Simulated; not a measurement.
Cell and atoms:

```xyz
4
Lattice="3.1992 0.0000 0.0000 -1.5996 2.7706 0.0000 0.0000 0.0000 5.2823" Properties=species:S:1:pos:R:3 pbc="T T T"
Zr    0.0000    0.0000    0.0113
Zn    1.5996    0.9235    2.3772
N     0.0000    1.8471    1.3760
N     1.5996    0.9235    4.3173
```

**Characterise the structure given above.**

It has the composition ZrZnN2. The structure has P3m1 (No. 156) symmetry and a primitive hexagonal lattice. Cell content 1 Zr, 1 Zn, 2 N; Z = 1.

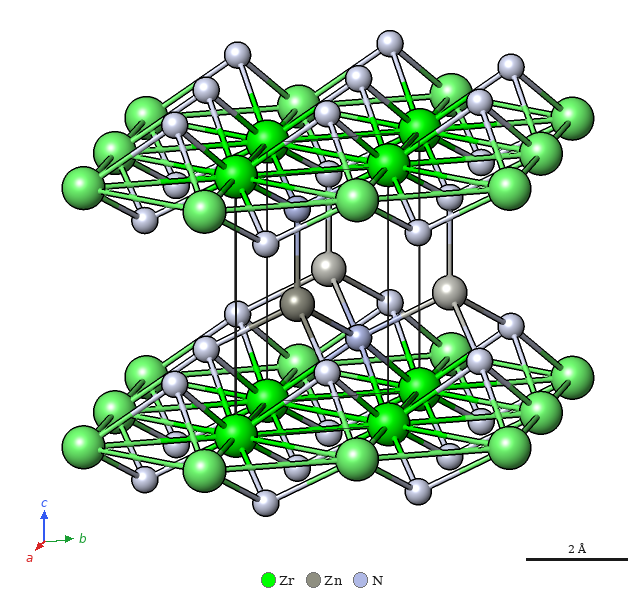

The image is a ball-and-stick drawing of a crystal, viewed slightly off an axis. The lines enclose the conventional unit cell; boundary atoms appear with their images. Neighbours across the faces are drawn wherever a bond reaches them, in fainter colours.

The cell started as a structure listed in the Materials Project. The cell was then strained or its atoms displaced on purpose. A calculation with the program used it as input.

At this level of theory the cell isn't at rest (compressed, at 14 GPa and force components up to 0.6 eV/Å), so its distances can differ from those at equilibrium, the more so the softer the solid.

The PBE single point behind this (4 atoms in its input) took 7.2 s (wall time) on one thread (processor not recorded). Launch command: `dft run input.yaml --threads 1 --pin off --max-ram 1228MiB --backend cpu --events-out ev --progress --plain --runs-dir out`. The program was a development build.
